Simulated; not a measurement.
## Nudged elastic band, with input and output: Al$_{27}$H (part 2 of 2)

The same run, continued: Al$_{27}$H (defect cell, 28 atoms in the cell); DFT PBE, scalar-relativistic, plane waves, PAW, no spin polarisation; cutoff 420 eV, 3×3×3 k-mesh, Gaussian smearing of 0.1 eV. The structure derives from a Materials Project entry. It belongs to a series of runs on one base structure; here: climbing-image band for the jump of H by 2.86 A.

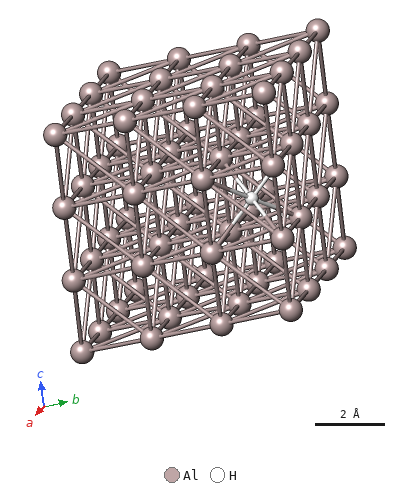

**Figure 1.** The starting structure (ball-and-stick view of the cell of the calculation, seen slightly off an axis).

### Output, continued
```
--- Forces (eV/Å), atoms counted from 1 ---
  atom   1  Al    -0.00842221    -0.00731691    -0.00733996
  atom   2  Al     0.00233173     0.00306341    -0.00244594
  atom   3  Al     0.00022762    -0.03126597     0.03122801
  atom   4  Al    -0.00233222     0.00246091    -0.00303883
  atom   5  Al     0.00233635    -0.00245019     0.00305192
  atom   6  Al    -0.00000810     0.00000475    -0.00002245
  atom   7  Al    -0.00234741    -0.00305920     0.00244131
  atom   8  Al     0.00844110     0.00729749     0.00730243
  atom   9  Al     0.00023122     0.03141654    -0.03143704
  atom  10  Al    -0.00000667    -0.00564389     0.00192966
  atom  11  Al     0.00145872    -0.00000930    -0.00001963
  atom  12  Al     0.00235129     0.00245648    -0.00305931
  atom  13  Al     0.00000226     0.00722087     0.00723301
  atom  14  Al     0.00590947     0.00169952    -0.00170552
  atom  15  Al     0.00233704    -0.00307295     0.00245465
  atom  16  Al    -0.00001353     0.00191475    -0.00564927
  atom  17  Al     0.00590977    -0.00168916     0.00170594
  atom  18  Al     0.00839494    -0.00727474    -0.00729021
  atom  19  Al    -0.00586928     0.00169345    -0.00170611
  atom  20  Al    -0.00000526    -0.00193461     0.00564586
  atom  21  Al    -0.00844835     0.00734979     0.00734516
  atom  22  Al    -0.00587354    -0.00169378     0.00171005
  atom  23  Al    -0.00000474    -0.00721866    -0.00722203
  atom  24  Al    -0.00234287     0.00305149    -0.00245433
  atom  25  Al    -0.00145764    -0.00001048    -0.00001755
  atom  26  Al     0.00000016     0.00564764    -0.00189351
  atom  27  Al    -0.00233748    -0.00243031     0.00302680
  atom  28  H     -0.00046243    -0.00020694     0.00022681
  max |Σ_I F_I| component: 7.49e-8 eV/Å
--- Band table (eV; the first three rows and the last of 14) ---
  k-point 0: bands = ["-3.2801", "-0.9938", "-0.2659", "-0.2632", "-0.2223", "-0.2091", "-0.2080", "-0.1610", "-0.1514", "0.5245", "0.7443", "0.7539", "0.7652", "0.8125", "0.8144", "3.6151", "4.5304", "4.5780", "4.5968", "4.6033", "4.6240", "4.6497", "4.6545", "4.6611", "4.6814", "4.6891", "4.7402", "6.1066", "6.7305", "6.7709", "6.7840", "6.8400", "6.8642", "6.8672", "6.9011", "6.9076", "6.9120", "6.9428", "6.9913", "7.8043", "8.1908", "8.2247", "8.2679", "8.2725", "8.2920", "8.3087", "8.3135", "8.3272", "8.3548", "8.3638", "8.3918", "8.4090", "8.4300", "8.4354", "8.4607", "8.4845", "8.5109", "8.5209", "8.5356", "11.9532", "12.2597", "12.2911", "12.3147", "12.3194", "12.3772", "13.3804", "14.0543", "14.1143", "14.1452"]
  k-point 1: bands = ["-2.9585", "-1.9554", "-0.9452", "-0.5690", "-0.5395", "-0.3195", "-0.2252", "-0.1932", "0.5888", "0.7520", "0.7813", "1.8145", "2.1498", "2.3374", "2.3788", "2.4000", "2.4204", "2.4767", "4.0306", "4.5520", "4.5804", "4.7478", "4.8729", "4.8830", "4.9588", "4.9612", "4.9798", "5.0030", "5.6311", "5.8286", "5.8379", "5.9011", "5.9025", "5.9369", "6.8570", "7.0855", "7.1476", "7.2762", "7.4040", "7.4328", "7.4867", "7.4872", "7.5262", "8.5375", "8.6790", "8.7339", "9.4737", "9.8370", "9.8563", "9.9002", "9.9032", "9.9219", "9.9755", "9.9852", "10.0101", "10.0979", "10.1258", "10.1646", "10.7233", "10.8075", "10.8497", "11.1085", "11.1320", "11.1845", "11.8750", "12.0201", "12.0385", "12.3199", "12.5270"]
  k-point 2: bands = ["-2.9535", "-1.9692", "-0.9696", "-0.5541", "-0.5217", "-0.3087", "-0.2068", "-0.1918", "0.5530", "0.7676", "0.7914", "1.7510", "2.1830", "2.3508", "2.3855", "2.4053", "2.4284", "2.4337", "4.0392", "4.5677", "4.5969", "4.7308", "4.9130", "4.9243", "4.9293", "4.9584", "4.9793", "4.9965", "5.5484", "5.8340", "5.8762", "5.8938", "5.9071", "5.9165", "6.8601", "7.1255", "7.1423", "7.2841", "7.4092", "7.4469", "7.4773", "7.4947", "7.5213", "8.5492", "8.7023", "8.7186", "9.3328", "9.8519", "9.8606", "9.8967", "9.9059", "9.9366", "9.9749", "9.9912", "10.0079", "10.0849", "10.1247", "10.1627", "10.7281", "10.8295", "10.8565", "11.0984", "11.1682", "11.1728", "11.7910", "12.0237", "12.0354", "12.3691", "12.4966"]
  k-point 13: bands = ["-2.4622", "-2.0901", "-1.9831", "-1.1388", "-0.9764", "0.0944", "0.4551", "0.6346", "0.6543", "0.7092", "1.4562", "1.6417", "2.3834", "2.8913", "2.9398", "2.9546", "3.0974", "3.2195", "3.2327", "3.2410", "3.2886", "3.3074", "3.9951", "4.1651", "4.2246", "4.2474", "5.0471", "5.3476", "5.4534", "5.6701", "5.7703", "5.8126", "5.8572", "6.5452", "7.2517", "7.6568", "7.8265", "7.9065", "7.9444", "7.9581", "8.1557", "8.2197", "8.2764", "8.2999", "8.8780", "8.9264", "9.0418", "9.1471", "9.2134", "9.2253", "9.6738", "9.7883", "9.9838", "10.1288", "10.1517", "10.3606", "10.8032", "10.9238", "10.9405", "10.9789", "11.5964", "11.6427", "11.6905", "11.8059", "11.9955", "12.0954", "12.1303", "12.4475", "12.6165"]
this run last wrote the band of iteration 4 to [file]
--- NEB band (7 images, 4 band iterations, 119 SCF iterations) ---
  forward barrier  = 0.269007 eV
  backward barrier = 0.269007 eV
  lagrangian_above_aufbau_ev (what the smearing adds, to first order; not taken off the barriers): saddle image -0.050948 eV, end points -0.059087 and -0.059087 eV
  climbing image's point = of an order that was not read
  energies are F+E_penalty+E_count in eV, relative to image 0
  image     s (Å)  Δ vs image 0  max|band force component| (eV/Å)
      0    0.0000      0.000000                                 —
      1    0.4896      0.042891                          3.754e-3
      2    0.9794      0.171385                          1.668e-2
  *   3    1.4692      0.269007                          3.143e-2
      4    1.9591      0.171342                          1.669e-2
      5    2.4490      0.042848                          3.788e-3
      6    2.9387      0.000000                                 —
  climbing-image geometry (image 3):
  cell:  # Å, volume = 445.6260 Å³
    - [6.0624313821, 0.0, -6.0624313821]
    - [0.0, 6.0624313821, -6.0624313821]
    - [6.0624313821, 6.0624313821, 0.0]
  atoms:
    - { symbol: Al, position: [0.6678444712098828, 0.6660566727205437, 4.296019763738723e-5] }
    - { symbol: Al, position: [0.6666380142721005, 0.6675715365967303, 0.3299892773815586] }
    - { symbol: Al, position: [0.66666537415599, 0.6374055422443119, 0.6666683589833865] }
    - { symbol: Al, position: [0.6666936846490029, 0.33086538348269967, 1.0033459149689916] }
    - { symbol: Al, position: [0.6666378051151667, 0.33580323605390294, 0.329988799406266] }
    - { symbol: Al, position: [0.6666651806944173, 0.33333497067940665, 0.6666686469102919] }
    - { symbol: Al, position: [0.6666927739516133, -0.000903492591386168, 0.0033473335931967774] }
    - { symbol: Al, position: [0.6654881811443868, 0.000613401580030426, 0.3332879312600223] }
    - { symbol: Al, position: [0.666665319877027, 0.029266259366338088, 0.6666680596175354] }
    - { symbol: Al, position: [0.3351409646808201, 0.6672788456651892, 0.9981926035352787] }
    - { symbol: Al, position: [0.33332216848633633, 0.6666764937770532, 0.33332566119627144] }
    - { symbol: Al, position: [0.3299867132105159, 0.6675721510501804, 0.6666399193673139] }
    - { symbol: Al, position: [0.33285374111669697, 0.33333523017084876, 0.0004799708578820949] }
    - { symbol: Al, position: [0.33317747308491913, 0.3341256662534344, 0.333180628673574] }
    - { symbol: Al, position: [0.3299861931876135, 0.3358030422033213, 0.6666410347358125] }
    - { symbol: Al, position: [0.3351408688442958, -0.0006096988054627439, -0.0018067879636216588] }
    - { symbol: Al, position: [0.33317818072338634, -0.00048169963308603014, 0.33317989386142477] }
    - { symbol: Al, position: [0.3332875903792255, 0.000611279267305892, 0.6654910538461013] }
    - { symbol: Al, position: [0.00015376180219051072, 0.6671493149450494, 0.00015717403663961793] }
    - { symbol: Al, position: [-0.001811077182694465, 0.6672791906614921, 0.33514462914709253] }
    - { symbol: Al, position: [4.177450628595203e-5, 0.6660566584977792, 0.6678465684788014] }
    - { symbol: Al, position: [0.0001547954890121772, 0.33254196572666384, 0.0001563752593725931] }
    - { symbol: Al, position: [0.00047760010191902347, 0.3333343042719926, 0.3328567013909669] }
    - { symbol: Al, position: [0.0033443602372241754, 0.33086412512364416, 0.6666962216457393] }
    - { symbol: Al, position: [8.418506500395897e-6, -9.613720054891305e-6, 1.1784336261106829e-5] }
    - { symbol: Al, position: [-0.00180967972860161, -0.0006085832670508554, 0.3351427895530477] }
    - { symbol: Al, position: [0.003344451629898347, -0.0009042734093746357, 0.6666958837757408] }
    - { symbol: H, position: [0.666640854154869, 0.8333621326884963, 0.6666469155974141] }
```

### The last band as extended XYZ (Å, eV, eV/Å)
```
28
Lattice="6.0624 0.0000 -6.0624 0.0000 6.0624 -6.0624 6.0624 6.0624 0.0000" Properties=species:S:1:pos:R:3:forces:R:3 image=0 energy=-14526.94296
Al    4.0348    4.0349   -8.0901    0.0007   0.0003   0.0008
Al    6.0690    6.0690   -8.0900    0.0003  -0.0001   0.0003
Al    8.0833    8.0832   -8.0524   -0.0007   0.0001   0.0023
Al   10.1092    8.0833   -6.0675   -0.0002   0.0000  -0.0005
Al    6.0692    4.0348   -6.0557   -0.0006   0.0007  -0.0006
Al    8.0832    6.0573   -6.0676    0.0001   0.0003  -0.0002
Al    4.0468   -0.0051   -4.0418   -0.0002   0.0001   0.0003
Al    6.0317    2.0208   -4.0416   -0.0018  -0.0001   0.0004
Al    8.0833    4.0729   -4.0416    0.0000   0.0005   0.0000
Al    8.0832   10.1092   -6.0676    0.0001  -0.0003  -0.0001
Al    4.0349    6.0691   -6.0559    0.0002   0.0000   0.0004
Al    6.0572    8.0833   -6.0677    0.0003   0.0000   0.0001
Al    2.0208    2.0208   -4.0416    0.0000   0.0000  -0.0001
Al    4.0468    4.0467   -4.0418   -0.0002   0.0000   0.0003
Al    6.0573    6.0573   -4.0417   -0.0001   0.0003   0.0002
Al    2.0207   -0.0050   -2.0156    0.0002   0.0001  -0.0001
Al    4.0467    2.0208   -2.0156   -0.0002   0.0000  -0.0001
Al    6.0690    4.0351   -2.0276    0.0003  -0.0001   0.0003
Al   -0.0052    4.0468   -4.0417    0.0000  -0.0003   0.0002
Al    2.0208    6.0311   -4.0416   -0.0001  -0.0002  -0.0003
Al    4.0727    8.0832   -4.0415    0.0008   0.0001  -0.0008
Al   -0.0050    2.0208   -2.0156   -0.0004   0.0000   0.0000
Al    2.0207    4.0466   -2.0156    0.0002   0.0001  -0.0001
Al    4.0347    6.0693   -2.0278    0.0009  -0.0006   0.0010
Al    0.0067    0.0068    0.0067   -0.0004  -0.0006  -0.0003
Al    2.0209    2.0208   -0.0302    0.0004  -0.0001  -0.0031
Al    4.0349    4.0350    0.0065    0.0002   0.0000   0.0003
H     8.0830    8.0834  -10.1028    0.0002  -0.0001  -0.0003
28
Lattice="6.0624 0.0000 -6.0624 0.0000 6.0624 -6.0624 6.0624 6.0624 0.0000" Properties=species:S:1:pos:R:3:forces:R:3 image=2 energy=-14526.77157
Al    4.0604    4.0443   -8.0806   -0.0022   0.0044   0.0043
Al    6.0601    6.0528   -8.0972    0.0132   0.0142   0.0007
Al    8.0833    7.9838   -7.8955    0.0002   0.0427   0.0312
Al   10.1340    8.0804   -6.0485    0.0042   0.0054   0.0069
Al    6.0601    4.0277   -6.0721    0.0133   0.0007   0.0143
Al    8.0832    6.0533   -6.0715    0.0000   0.0042   0.0042
Al    4.0716    0.0139   -4.0445    0.0042   0.0068   0.0054
Al    6.0689    2.0283   -4.0342    0.0152   0.0191   0.0191
Al    8.0833    4.2293   -4.1411    0.0003   0.0308   0.0430
Al    8.0832   10.1032   -6.0781    0.0000   0.0056   0.0042
Al    4.0425    6.0491   -6.0758    0.0019   0.0008   0.0008
Al    6.0325    8.0804   -6.0485   -0.0042   0.0054   0.0068
Al    2.0208    2.0150   -4.0474    0.0000   0.0078   0.0078
Al    4.0418    4.0418   -4.0478    0.0051   0.0055   0.0073
Al    6.0325    6.0763   -4.0445   -0.0042   0.0068   0.0054
Al    2.0208   -0.0156   -2.0217    0.0000   0.0042   0.0056
Al    4.0418    2.0146   -2.0207    0.0051   0.0073   0.0055
Al    6.0436    4.0443   -2.0181    0.0020   0.0045   0.0045
Al   -0.0002    4.0418   -4.0479   -0.0051   0.0055   0.0073
Al    2.0208    6.0586   -4.0395    0.0000  -0.0095   0.0071
Al    4.0351    8.0907   -4.0341   -0.0150   0.0192   0.0191
Al   -0.0002    2.0146   -2.0207   -0.0051   0.0073   0.0055
Al    2.0208    4.0331   -2.0293    0.0000  -0.0055  -0.0056
Al    4.0440    6.0528   -2.0347   -0.0132   0.0142   0.0007
Al   -0.0009   -0.0133   -0.0134   -0.0018   0.0008   0.0008
Al    2.0208    2.0229   -0.0038    0.0000   0.0071  -0.0095
Al    4.0440    4.0277   -0.0097   -0.0132   0.0007   0.0142
H     8.0827    8.7542   -9.4330   -0.0007  -0.2161  -0.2166
28
Lattice="6.0624 0.0000 -6.0624 0.0000 6.0624 -6.0624 6.0624 6.0624 0.0000" Properties=species:S:1:pos:R:3:forces:R:3 image=4 energy=-14526.77161
Al    4.0351    4.0342   -8.0907   -0.0151  -0.0191  -0.0191
Al    6.0325    6.0485   -8.0804   -0.0042  -0.0068  -0.0054
Al    8.0832    7.8956   -7.9838    0.0001  -0.0306  -0.0430
Al   10.1064    8.0972   -6.0528   -0.0133  -0.0006  -0.0143
Al    6.0325    4.0445   -6.0763   -0.0042  -0.0054  -0.0069
Al    8.0832    6.0716   -6.0533    0.0000  -0.0042  -0.0042
Al    4.0440    0.0097   -4.0277   -0.0133  -0.0143  -0.0007
Al    6.0436    2.0182   -4.0443    0.0021  -0.0044  -0.0044
Al    8.0832    4.1410   -4.2294    0.0001  -0.0426  -0.0312
Al    8.0832   10.1020   -6.0586    0.0000  -0.0071   0.0094
Al    4.0425    6.0758   -6.0491    0.0018  -0.0008  -0.0008
Al    6.0601    8.0972   -6.0528    0.0133  -0.0007  -0.0143
Al    2.0208    2.0293   -4.0331    0.0000   0.0055   0.0056
Al    4.0418    4.0479   -4.0418    0.0051  -0.0073  -0.0055
Al    6.0601    6.0721   -4.0277    0.0133  -0.0143  -0.0007
Al    2.0208    0.0039   -2.0229    0.0000   0.0094  -0.0071
Al    4.0418    2.0207   -2.0146    0.0051  -0.0055  -0.0073
Al    6.0689    4.0342   -2.0283    0.0151  -0.0191  -0.0191
Al   -0.0002    4.0479   -4.0418   -0.0051  -0.0073  -0.0055
Al    2.0208    6.0781   -4.0408    0.0000  -0.0043  -0.0056
Al    4.0604    8.0806   -4.0443   -0.0021  -0.0044  -0.0044
Al   -0.0002    2.0207   -2.0146   -0.0051  -0.0055  -0.0073
Al    2.0208    4.0474   -2.0150    0.0000  -0.0079  -0.0078
Al    4.0716    6.0485   -2.0179    0.0042  -0.0068  -0.0054
Al   -0.0009    0.0134    0.0134   -0.0019  -0.0008  -0.0008
Al    2.0208    2.0217    0.0156    0.0000  -0.0056  -0.0042
Al    4.0716    4.0445   -0.0139    0.0042  -0.0054  -0.0069
H     8.0832    9.4333   -8.7542    0.0000   0.2158   0.2169
28
Lattice="6.0624 0.0000 -6.0624 0.0000 6.0624 -6.0624 6.0624 6.0624 0.0000" Properties=species:S:1:pos:R:3:forces:R:3 image=6 energy=-14526.94296
Al    4.0729    4.0416   -8.0833    0.0005   0.0000   0.0000
Al    6.0573    6.0676   -8.0831    0.0003   0.0001  -0.0002
Al    8.0832    8.0521   -8.0833    0.0001  -0.0008   0.0008
Al   10.0974    8.0900   -6.0690    0.0000  -0.0002  -0.0003
Al    6.0573    4.0417   -6.0573    0.0003  -0.0001   0.0002
Al    8.0833    6.0676   -6.0572    0.0000  -0.0003  -0.0001
Al    4.0351   -0.0065   -4.0348   -0.0001  -0.0003  -0.0003
Al    6.0693    2.0277   -4.0347   -0.0006  -0.0009  -0.0010
Al    8.0832    4.0415   -4.0724    0.0001   0.0007  -0.0023
Al    8.0832   10.1040   -6.0322   -0.0001  -0.0004   0.0031
Al    4.0348    6.0556   -6.0692    0.0007   0.0006   0.0006
Al    6.0691    8.0900   -6.0690    0.0000  -0.0002  -0.0004
Al    2.0208    2.0158   -4.0468    0.0000   0.0002   0.0001
Al    4.0466    4.0417   -4.0469    0.0001  -0.0002   0.0001
Al    6.0690    6.0559   -4.0348   -0.0001  -0.0003  -0.0003
Al    2.0208    0.0308   -2.0209   -0.0001   0.0018  -0.0004
Al    4.0467    2.0156   -2.0207    0.0000   0.0002  -0.0003
Al    6.0311    4.0416   -2.0209   -0.0002   0.0001   0.0003
Al   -0.0050    4.0417   -4.0469    0.0001  -0.0002   0.0001
Al    2.0208    6.0674   -4.0469    0.0000   0.0004   0.0000
Al    4.0349    8.0901   -4.0347    0.0003  -0.0007  -0.0008
Al   -0.0051    2.0156   -2.0207    0.0001   0.0002  -0.0003
Al    2.0208    4.0416   -2.0208    0.0000   0.0000   0.0001
Al    4.0468    6.0676   -2.0207   -0.0003   0.0000  -0.0002
Al    0.0068   -0.0067   -0.0067   -0.0006   0.0004   0.0003
Al    2.0208    2.0157    0.0051    0.0000   0.0002   0.0005
Al    4.0468    4.0417    0.0052   -0.0003  -0.0001   0.0001
H     8.0834   10.1043   -8.0845   -0.0001  -0.0002   0.0003
```

A run of the PBE path search behind this (28 atoms in its input) took 9.1 min on 4 threads of Arm Neoverse N1. Launch command: `dft run input.yaml --threads 4 --pin off --max-ram 8192MiB --backend cpu --events-out ev --progress --plain --runs-dir out`. The host was shared, and the program was a development build.
